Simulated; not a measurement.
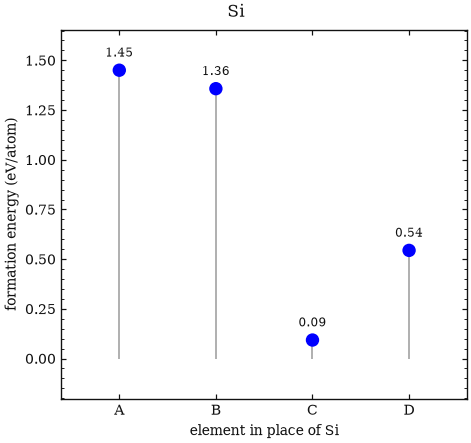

The plot gives the computed formation energies of the crystals made by putting other elements on the sites of Si for Si, space group P6_3/mmc (No. 194). The labels are replaced by letters. In alphabetical order the cases are: Al; P; Ru; Ti.

Starting cell:
```
Si
1.0
     3.80200    0.00000    0.00000
    -1.90100    3.29260    0.00000
     0.00000    0.00000    6.28910
Si
4
Direct
  0.33333 0.66667 0.06300
  0.66667 0.33333 0.56300
  0.33333 0.66667 0.43700
  0.66667 0.33333 0.93700
```

Method: elements put in turn on all sites of one element of the given relaxed cell, each crystal relaxed again keeping its symmetry; energy over elements is per atom, over the elements' standard states; plane waves with PAW datasets, Γ-centred k mesh; energies extrapolated to zero smearing. Level: LDA, no spin polarisation.

- wave cutoff: 420 eV

> Which letter stands for which element in place of Si?

A: Ti (1.45 eV/atom); B: Ru (1.36 eV/atom); C: P (0.09 eV/atom); D: Al (0.54 eV/atom).

Caveats: a crossing between the sampled k points may be missed; structure snapped to symmetry.

Time and hardware: 5 timed runs behind this (LDA cell relaxation; inputs of 4 atoms) took 18 s to 1.8 min of wall time each (median 93 s), on one thread of Arm Neoverse N1 or Intel Xeon at 2.5 GHz (Skylake/Cascade Lake). The hosts were shared with other jobs. The program was a development build.
